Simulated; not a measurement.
**TiO$_{2}$: geometry relaxation (part 3 of 3)**

TiO$_{2}$ (slab, 18 atoms in the cell); DFT PBE+D3(BJ), scalar-relativistic, plane waves, PAW, no spin polarisation; cutoff 420 eV, 9×4×1 k-mesh, Gaussian smearing of 0.05 eV. The structure derives from an entry of the Crystallography Open Database. The input holds or restrains some coordinates.

Geometry of the input (Å; fractional positions):
```
2.9543  0.0000  0.0000
0.0000  6.5169  0.0000
0.0000  0.0000  26.0666
O  0.0000  0.0000  0.3261
Ti 0.0000  0.5000  0.3750
Ti 0.5000  0.0000  0.3750
O  0.5000  0.3044  0.3750
O  0.5000  0.6956  0.3750
O  0.0000  0.0000  0.4239
O  0.0000  0.5000  0.4511
Ti 0.0000  0.0000  0.5000
Ti 0.5000  0.5000  0.5000
O  0.5000  0.8044  0.5000
O  0.5000  0.1956  0.5000
O  0.0000  0.5000  0.5489
O  0.0000  0.0000  0.5761
Ti 0.0000  0.5000  0.6250
Ti 0.5000  0.0000  0.6250
O  0.5000  0.3044  0.6250
O  0.5000  0.6956  0.6250
O  0.0000  0.0000  0.6739
```

Output, continued
```
  k-point 1: bands = ["-58.7465", "-58.4309", "-58.1478", "-57.7644", "-57.2531", "-56.8294", "-35.0591", "-34.9520", "-34.7827", "-34.7482", "-34.6098", "-34.5870", "-34.5144", "-34.3953", "-34.2106", "-34.0527", "-33.9143", "-33.9044", "-33.5515", "-33.5294", "-33.3074", "-33.2384", "-33.0592", "-32.8384", "-19.4999", "-19.0481", "-18.7516", "-18.5357", "-18.3571", "-18.0558", "-17.8181", "-17.6445", "-17.4758", "-17.3382", "-16.7360", "-15.7506", "-7.0812", "-6.6530", "-6.3623", "-6.3135", "-5.7506", "-5.6499", "-5.3660", "-5.2244", "-5.0339", "-4.9698", "-4.7263", "-4.6738", "-4.6071", "-4.3128", "-4.1753", "-4.1169", "-3.8990", "-3.7829", "-3.6827", "-3.5446", "-3.5424", "-3.4706", "-3.1778", "-2.9518", "-2.8986", "-2.6985", "-2.6483", "-2.5938", "-2.2705", "-2.0173", "-1.7593", "-1.7568", "-1.3616", "-1.0205", "-0.9329", "-0.8695", "0.2425", "0.6755", "0.6949", "1.0928", "1.2502", "1.3155", "1.4003", "1.6411", "1.7990", "2.0236", "2.1391", "2.2976", "2.4553", "2.4941", "2.6085", "2.6362", "2.7164", "3.1454"]
  k-point 2: bands = ["-58.7465", "-58.4309", "-58.1478", "-57.7644", "-57.2531", "-56.8294", "-35.0591", "-34.9502", "-34.7827", "-34.7482", "-34.6098", "-34.5808", "-34.5144", "-34.3923", "-34.2106", "-34.0599", "-33.9143", "-33.9044", "-33.5552", "-33.5294", "-33.3075", "-33.2412", "-33.0592", "-32.8384", "-19.4561", "-18.9127", "-18.6296", "-18.4850", "-18.3288", "-18.2377", "-17.9774", "-17.8139", "-17.4527", "-17.3123", "-16.7336", "-15.7486", "-7.0769", "-6.2711", "-6.0599", "-5.9179", "-5.6497", "-5.5221", "-5.3270", "-5.2219", "-4.9365", "-4.8721", "-4.6718", "-4.6136", "-4.5807", "-4.4537", "-4.4525", "-4.3140", "-4.2745", "-4.1724", "-3.8204", "-3.6551", "-3.6133", "-3.5011", "-3.3399", "-3.0414", "-2.9383", "-2.8754", "-2.7086", "-2.5435", "-2.2028", "-2.0611", "-2.0438", "-1.7826", "-1.4882", "-1.0585", "-0.9407", "-0.8931", "0.2532", "0.6739", "0.8499", "1.3536", "1.4749", "1.5349", "1.5890", "1.6081", "1.9001", "2.0566", "2.1482", "2.3752", "2.5219", "2.5364", "2.6184", "2.7342", "2.8208", "2.9876"]
  k-point 14: bands = ["-58.7071", "-58.3903", "-58.1071", "-57.7259", "-57.2108", "-56.7896", "-35.2195", "-35.0813", "-34.9995", "-34.8479", "-34.6753", "-34.6258", "-34.5611", "-34.4877", "-34.3014", "-34.2897", "-33.9603", "-33.8835", "-33.7906", "-33.5164", "-33.4269", "-33.2798", "-33.2034", "-32.9562", "-18.8781", "-18.6430", "-18.4829", "-18.2207", "-18.1931", "-17.9632", "-17.7036", "-17.5326", "-17.2916", "-17.0288", "-16.7045", "-15.6830", "-6.4684", "-6.3401", "-6.1470", "-5.8517", "-5.8233", "-5.6518", "-5.4283", "-5.3567", "-5.3064", "-5.2684", "-4.8574", "-4.6268", "-4.4803", "-4.4371", "-4.3808", "-4.2238", "-3.8731", "-3.7749", "-3.7748", "-3.7208", "-3.6594", "-3.3577", "-3.2970", "-3.2603", "-3.0719", "-2.9713", "-2.7674", "-2.6307", "-2.4000", "-2.1803", "-2.1579", "-1.9861", "-1.8886", "-1.7782", "-1.2208", "-1.0470", "0.2827", "0.7981", "0.8339", "1.2696", "1.3093", "1.3523", "1.5354", "1.8275", "1.9200", "2.1783", "2.2044", "2.3711", "2.5776", "2.6577", "2.9105", "2.9241", "2.9409", "3.1712"]
--- Relaxed structure (7 steps of the walk, 7 accepted, 0 SCFs on fresh bases) ---
  F+E_penalty+E_count = -21832.93261356 eV   max|allowed force component| = 3.949e-3 eV/Å
  atoms:
    - { symbol: O, position: [0.0, 0.0, 0.3260871966000001] }
    - { symbol: Ti, position: [0.0, 0.5, 0.3749948775] }
    - { symbol: Ti, position: [0.5, 0.0, 0.3749948775] }
    - { symbol: O, position: [0.5, 0.3043772929, 0.3749948775] }
    - { symbol: O, position: [0.5, 0.6956227071, 0.3749948775] }
    - { symbol: O, position: [0.0, 0.0, 0.4239025584000001] }
    - { symbol: O, position: [0.0, 0.5, 0.4510923191] }
    - { symbol: Ti, position: [0.0, 0.0, 0.5018088789036047] }
    - { symbol: Ti, position: [0.5, 0.5, 0.4981268280932293] }
    - { symbol: O, position: [0.5, 0.7978692218464245, 0.49970099313374455] }
    - { symbol: O, position: [0.5, 0.2021307781535756, 0.49970099313374455] }
    - { symbol: O, position: [0.0, 0.5, 0.5491089072216667] }
    - { symbol: O, position: [0.0, 0.0, 0.5745809774276683] }
    - { symbol: Ti, position: [0.0, 0.5, 0.6191073704575656] }
    - { symbol: Ti, position: [0.5, 0.0, 0.6311853521390828] }
    - { symbol: O, position: [0.5, 0.3134592336165255, 0.6312782261826387] }
    - { symbol: O, position: [0.5, 0.6865407663834745, 0.6312782261826387] }
    - { symbol: O, position: [0.0, 0.0, 0.6726896528644477] }
```

Trajectory as extended XYZ (Å, eV, eV/Å), 7 frames, from step=1 to step=7
```
18
Lattice="2.9543 0.0000 0.0000 0.0000 6.5169 0.0000 0.0000 0.0000 26.0666" Properties=species:S:1:pos:R:3:forces:R:3 step=1 energy=-21832.05463
O     0.0000    0.0000    8.5000    0.0000   0.0000   1.9040
Ti    0.0000    3.2585    9.7749    0.0000   0.0000   2.7764
Ti    1.4771    0.0000    9.7749    0.0000   0.0000  -3.3622
O     1.4771    1.9836    9.7749    0.0000   1.8805  -0.7903
O     1.4771    4.5333    9.7749    0.0000  -1.8805  -0.7903
O     0.0000    0.0000   11.0497    0.0000   0.0000   1.5304
O     0.0000    3.2585   11.7585    0.0000   0.0000  -1.0565
Ti    0.0000    0.0000   13.0333    0.0000   0.0000   0.0000
Ti    1.4771    3.2585   13.0333    0.0000   0.0000   0.0000
O     1.4771    5.2421   13.0333    0.0000  -0.7167   0.0000
O     1.4771    1.2749   13.0333    0.0000   0.7167   0.0000
O     0.0000    3.2585   14.3082    0.0000   0.0000   1.0565
O     0.0000    0.0000   15.0169    0.0000   0.0000  -1.5304
Ti    0.0000    3.2585   16.2918    0.0000   0.0000  -2.7764
Ti    1.4771    0.0000   16.2918    0.0000   0.0000   3.3622
O     1.4771    1.9836   16.2918    0.0000   1.8805   0.7903
O     1.4771    4.5333   16.2918    0.0000  -1.8805   0.7903
O     0.0000    0.0000   17.5666    0.0000   0.0000  -1.9040
18
Lattice="2.9543 0.0000 0.0000 0.0000 6.5169 0.0000 0.0000 0.0000 26.0666" Properties=species:S:1:pos:R:3:forces:R:3 step=2 energy=-21832.62428
O     0.0000    0.0000    8.5000    0.0000   0.0000   1.8986
Ti    0.0000    3.2585    9.7749    0.0000   0.0000   2.7603
Ti    1.4771    0.0000    9.7749    0.0000   0.0000  -3.3547
O     1.4771    1.9836    9.7749    0.0000   1.8834  -0.7882
O     1.4771    4.5333    9.7749    0.0000  -1.8834  -0.7882
O     0.0000    0.0000   11.0497    0.0000   0.0000   1.5261
O     0.0000    3.2585   11.7585    0.0000   0.0000  -1.2251
Ti    0.0000    0.0000   13.0341    0.0000   0.0000   0.4241
Ti    1.4771    3.2585   13.0243    0.0000   0.0000  -0.3088
O     1.4771    5.2275   13.0311    0.0000  -0.4141  -0.0196
O     1.4771    1.2895   13.0311    0.0000   0.4141  -0.0196
O     0.0000    3.2585   14.2890    0.0000   0.0000   1.0307
O     0.0000    0.0000   15.0199    0.0000   0.0000  -1.3411
Ti    0.0000    3.2585   16.2098    0.0000   0.0000  -1.5587
Ti    1.4771    0.0000   16.3572    0.0000   0.0000   2.3156
O     1.4771    2.0224   16.3713    0.0000   0.7057   0.3756
O     1.4771    4.4945   16.3713    0.0000  -0.7057   0.3756
O     0.0000    0.0000   17.5559    0.0000   0.0000  -1.3027
18
Lattice="2.9543 0.0000 0.0000 0.0000 6.5169 0.0000 0.0000 0.0000 26.0666" Properties=species:S:1:pos:R:3:forces:R:3 step=3 energy=-21832.90678
O     0.0000    0.0000    8.5000    0.0000   0.0000   1.8424
Ti    0.0000    3.2585    9.7749    0.0000   0.0000   2.5951
Ti    1.4771    0.0000    9.7749    0.0000   0.0000  -3.2040
O     1.4771    1.9836    9.7749    0.0000   1.9432  -0.7761
O     1.4771    4.5333    9.7749    0.0000  -1.9432  -0.7761
O     0.0000    0.0000   11.0497    0.0000   0.0000   1.4965
O     0.0000    3.2585   11.7585    0.0000   0.0000  -1.0494
Ti    0.0000    0.0000   13.0563    0.0000   0.0000   0.4250
Ti    1.4771    3.2585   13.0096    0.0000   0.0000  -0.5477
O     1.4771    5.2038   13.0319    0.0000  -0.1629  -0.0646
O     1.4771    1.3131   13.0319    0.0000   0.1629  -0.0646
O     0.0000    3.2585   14.3137    0.0000   0.0000  -0.1745
O     0.0000    0.0000   14.9699    0.0000   0.0000  -0.1433
Ti    0.0000    3.2585   16.1268    0.0000   0.0000   0.6374
Ti    1.4771    0.0000   16.4468    0.0000   0.0000  -0.4901
O     1.4771    2.0479   16.4713    0.0000  -0.0027  -0.1266
O     1.4771    4.4690   16.4713    0.0000   0.0027  -0.1266
O     0.0000    0.0000   17.5012    0.0000   0.0000   0.5458
18
Lattice="2.9543 0.0000 0.0000 0.0000 6.5169 0.0000 0.0000 0.0000 26.0666" Properties=species:S:1:pos:R:3:forces:R:3 step=4 energy=-21832.92752
O     0.0000    0.0000    8.5000    0.0000   0.0000   1.8289
Ti    0.0000    3.2585    9.7749    0.0000   0.0000   2.5195
Ti    1.4771    0.0000    9.7749    0.0000   0.0000  -3.1375
O     1.4771    1.9836    9.7749    0.0000   1.9665  -0.7714
O     1.4771    4.5333    9.7749    0.0000  -1.9665  -0.7714
O     0.0000    0.0000   11.0497    0.0000   0.0000   1.5508
O     0.0000    3.2585   11.7585    0.0000   0.0000  -1.2436
Ti    0.0000    0.0000   13.0699    0.0000   0.0000   0.1122
Ti    1.4771    3.2585   12.9898    0.0000   0.0000  -0.0331
O     1.4771    5.1958   13.0252    0.0000   0.1474  -0.0153
O     1.4771    1.3211   13.0252    0.0000  -0.1474  -0.0153
O     0.0000    3.2585   14.3116    0.0000   0.0000   0.2660
O     0.0000    0.0000   14.9751    0.0000   0.0000   0.0728
Ti    0.0000    3.2585   16.1507    0.0000   0.0000  -0.2701
Ti    1.4771    0.0000   16.4549    0.0000   0.0000  -0.0702
O     1.4771    2.0510   16.4691    0.0000  -0.2151   0.0056
O     1.4771    4.4660   16.4691    0.0000   0.2151   0.0056
O     0.0000    0.0000   17.5378    0.0000   0.0000  -0.0337
18
Lattice="2.9543 0.0000 0.0000 0.0000 6.5169 0.0000 0.0000 0.0000 26.0666" Properties=species:S:1:pos:R:3:forces:R:3 step=5 energy=-21832.93221
O     0.0000    0.0000    8.5000    0.0000   0.0000   1.8126
Ti    0.0000    3.2585    9.7749    0.0000   0.0000   2.4601
Ti    1.4771    0.0000    9.7749    0.0000   0.0000  -3.0867
O     1.4771    1.9836    9.7749    0.0000   1.9857  -0.7663
O     1.4771    4.5333    9.7749    0.0000  -1.9857  -0.7663
O     0.0000    0.0000   11.0497    0.0000   0.0000   1.5244
O     0.0000    3.2585   11.7585    0.0000   0.0000  -1.2058
Ti    0.0000    0.0000   13.0762    0.0000   0.0000   0.0719
Ti    1.4771    3.2585   12.9852    0.0000   0.0000   0.0321
O     1.4771    5.2000   13.0230    0.0000  -0.0029   0.0023
O     1.4771    1.3169   13.0230    0.0000   0.0029   0.0023
O     0.0000    3.2585   14.3150    0.0000   0.0000  -0.0038
O     0.0000    0.0000   14.9777    0.0000   0.0000  -0.0497
Ti    0.0000    3.2585   16.1422    0.0000   0.0000  -0.0047
Ti    1.4771    0.0000   16.4520    0.0000   0.0000   0.0252
O     1.4771    2.0446   16.4629    0.0000  -0.0332  -0.0221
O     1.4771    4.4723   16.4629    0.0000   0.0332  -0.0221
O     0.0000    0.0000   17.5341    0.0000   0.0000  -0.0040
18
Lattice="2.9543 0.0000 0.0000 0.0000 6.5169 0.0000 0.0000 0.0000 26.0666" Properties=species:S:1:pos:R:3:forces:R:3 step=6 energy=-21832.93231
O     0.0000    0.0000    8.5000    0.0000   0.0000   1.8064
Ti    0.0000    3.2585    9.7749    0.0000   0.0000   2.4404
Ti    1.4771    0.0000    9.7749    0.0000   0.0000  -3.0633
O     1.4771    1.9836    9.7749    0.0000   1.9927  -0.7644
O     1.4771    4.5333    9.7749    0.0000  -1.9927  -0.7644
O     0.0000    0.0000   11.0497    0.0000   0.0000   1.5588
O     0.0000    3.2585   11.7585    0.0000   0.0000  -1.1669
Ti    0.0000    0.0000   13.0829    0.0000   0.0000  -0.0622
Ti    1.4771    3.2585   12.9861    0.0000   0.0000  -0.0693
O     1.4771    5.1999   13.0249    0.0000  -0.0011   0.0179
O     1.4771    1.3170   13.0249    0.0000   0.0011   0.0179
O     0.0000    3.2585   14.3131    0.0000   0.0000   0.0794
O     0.0000    0.0000   14.9785    0.0000   0.0000   0.0677
Ti    0.0000    3.2585   16.1395    0.0000   0.0000  -0.0512
Ti    1.4771    0.0000   16.4584    0.0000   0.0000  -0.0491
O     1.4771    2.0425   16.4567    0.0000   0.0041   0.0070
O     1.4771    4.4745   16.4567    0.0000  -0.0041   0.0070
O     0.0000    0.0000   17.5405    0.0000   0.0000  -0.0119
18
Lattice="2.9543 0.0000 0.0000 0.0000 6.5169 0.0000 0.0000 0.0000 26.0666" Properties=species:S:1:pos:R:3:forces:R:3 step=7 energy=-21832.93261
O     0.0000    0.0000    8.5000    0.0000   0.0000   1.8079
Ti    0.0000    3.2585    9.7749    0.0000   0.0000   2.4436
Ti    1.4771    0.0000    9.7749    0.0000   0.0000  -3.0700
O     1.4771    1.9836    9.7749    0.0000   1.9911  -0.7646
O     1.4771    4.5333    9.7749    0.0000  -1.9911  -0.7646
O     0.0000    0.0000   11.0497    0.0000   0.0000   1.5433
O     0.0000    3.2585   11.7585    0.0000   0.0000  -1.1969
Ti    0.0000    0.0000   13.0805    0.0000   0.0000  -0.0039
Ti    1.4771    3.2585   12.9845    0.0000   0.0000  -0.0007
O     1.4771    5.1997   13.0255    0.0000   0.0020   0.0001
O     1.4771    1.3173   13.0255    0.0000  -0.0020   0.0001
O     0.0000    3.2585   14.3134    0.0000   0.0000   0.0024
O     0.0000    0.0000   14.9774    0.0000   0.0000  -0.0038
Ti    0.0000    3.2585   16.1381    0.0000   0.0000  -0.0006
Ti    1.4771    0.0000   16.4529    0.0000   0.0000   0.0035
O     1.4771    2.0428   16.4553    0.0000  -0.0032   0.0012
O     1.4771    4.4741   16.4553    0.0000   0.0032   0.0012
O     0.0000    0.0000   17.5348    0.0000   0.0000   0.0020
```

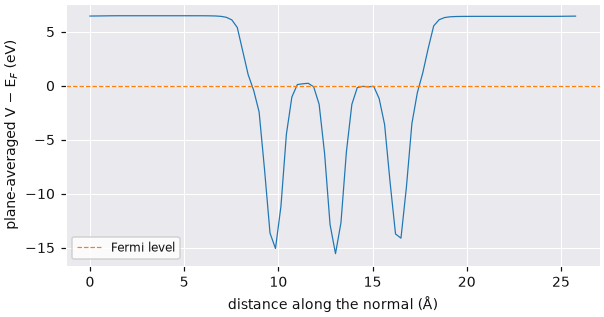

Fig. 1: Plane average of the electrostatic potential energy of an electron across the cell, from the Fermi level. The vacuum level lies 6.43 eV above the Fermi level on the upper side and 6.48 eV on the lower.

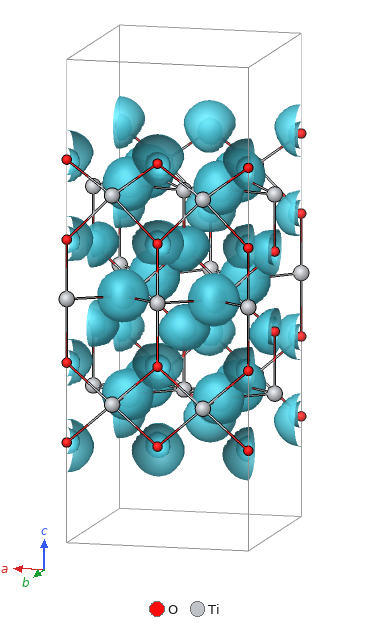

Fig. 2: Isosurface of the electron localisation function at 0.75 (cyan), seen at an oblique angle. Core shells and regions of very low density are left out. Sticks mark near contacts. Values along some short contacts: Ti–O (1.82 Å): the ELF is about 0.30 at the midpoint. Ti–O (1.90 Å): the ELF is about 0.25 at the midpoint. The fields are those of the smooth PAW valence density.

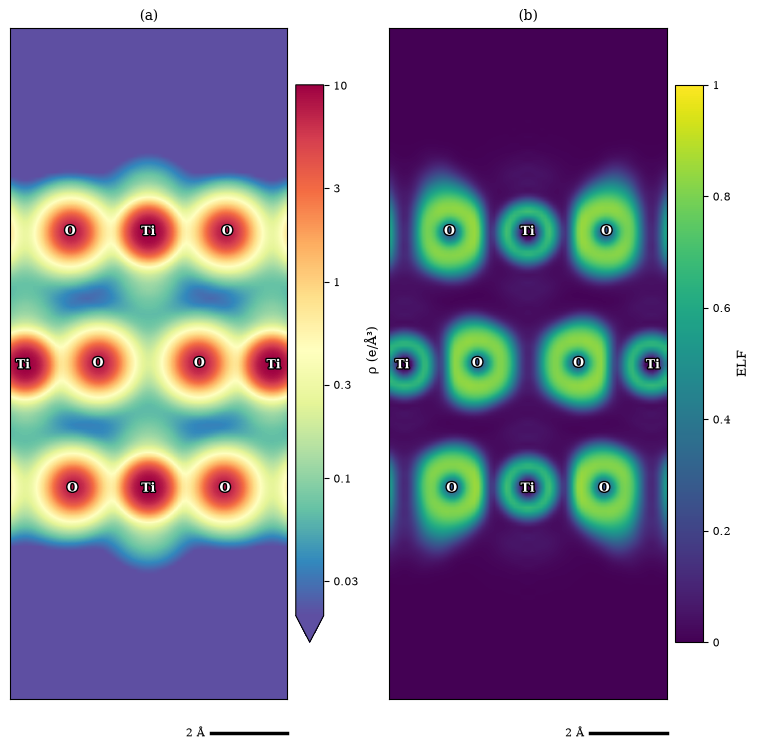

Fig. 3: (a) valence electron density; (b) ELF on the (100) plane of the calculation cell, a cut from vacuum to vacuum. Atoms in the plane: Ti and O. Ti–O (1.94 Å): ρ at the midpoint is about 0.72 e/Å³; the ELF is about 0.20 at the midpoint. Ti–O (1.98 Å): ρ at the midpoint is about 0.62 e/Å³; the ELF is about 0.20 at the midpoint. Ti–O (2.04 Å): ρ at the midpoint is about 0.55 e/Å³; the ELF is about 0.15 at the midpoint. The density dies away to nearly zero in the vacuum. The strong features right at Ti lie inside the PAW spheres (semicore, d or f shells) and say nothing about bonding.

Summary

- outcome: converged under the restraints of the input
- electrons treated: 144
- free energy: −21832.9326 eV
- vacuum level above the Fermi level, top face: 6.43 eV
- vacuum level above the Fermi level, bottom face: 6.48 eV
- Fermi energy: −0.273 eV
- gap on the k-point mesh: 0.97 eV
- final volume: 501.85 Å³
- vacuum level above the Fermi level (upper face): 6.43 eV
- largest force (length of the vector) at the end, held atoms and coordinates included: 3.070 eV/Å
- hardware: 4 threads of Intel Xeon (Granite Rapids), 32 GiB of memory available, shared host
- wall time: 77 s (CPU time 5 min)
- peak memory: 1.5 GiB

Notes

Warnings of the run: the exchange-correlation potential is rough where the density is thin.
